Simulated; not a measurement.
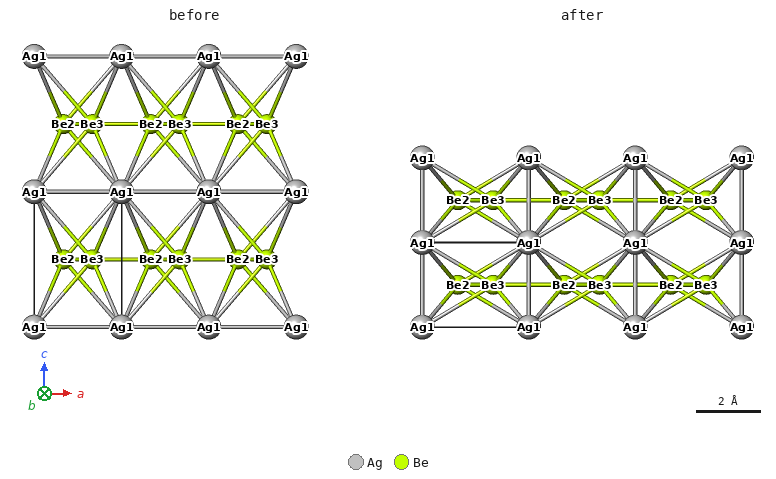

The structure of solid Be2Ag (a generated structure, set up in P6/mmm) (coarse preliminary run) before (left) and after (right) a relaxation, at one scale.

A ball-and-stick model of the cell of the calculation, repeated 3 × 1 × 2 with one cell outlined, seen along the b axis.

Case: B → Be on all its sites, cell and atoms relaxed.

Theory: DFT PBE, scalar-relativistic, plane waves, PAW.

Input file:
```yaml
crystal:
  lattice:
    - [3.1709556518, 0.0, 0.0]
    - [-1.5854778259, 2.7461281487, 0.0]
    - [0.0, 0.0, 4.2576453023]
  atoms:
    - { symbol: Ag, position: [0.0, 0.0, 0.0] }
    - { symbol: Be, position: [0.3333333333, 0.6666666667, 0.5] }
    - { symbol: Be, position: [0.6666666667, 0.3333333333, 0.5] }
basis:
  ecutwfc: 420
kpoints:
  mp_grid: { grid: [9, 9, 6] }
hamiltonian:
  xc: pbe
scf:
  occupations: { method: gaussian, width: 0.1 }
output:
  forces: true
  stress: true
  eigenvalues: true
relax:
  adjacent_minimum: "off"
  f_tol: 0.05
  max_steps: 60
  cell: { stress_tol: 0.5 }
```

Run as
```bash
dft run input.yaml --threads 1 --pin off --max-ram 1331MiB --backend cpu --events-out ev --progress --plain --runs-dir out
```

Question: Summarise the run.

Answer: Over 12 accepted moves (14 points after the start) the energy falls by 2.481 eV per cell of the calculation. All forces vanish by symmetry, so only the cell relaxes. Pressure: 10.21 GPa at the start and −0.01 GPa at the end. The SCF was repeated twice at an unchanged geometry on a basis and grid sized afresh for the cell, which shifted the energy by 54.8 meV per cell of the calculation at most. The atoms keep their places relative to the cell (all moves are under 0.005 Å). Cell: a = b 3.171 → 3.868 Å (+22.0 %), c 4.258 → 2.660 Å (−37.5 %). Volume −7.0 %. Near-neighbour distances that change, for instance: Ag1–Ag1 4.258 → 2.660 Å, Ag1–Ag1 (another image) 3.171 → 3.868 Å, Be2–Be3 1.831 → 2.233 Å, Ag1–Be2 2.808 → 2.599 Å. The space group stays P6/mmm (No. 191). The run took about 21 core-seconds on a shared host.
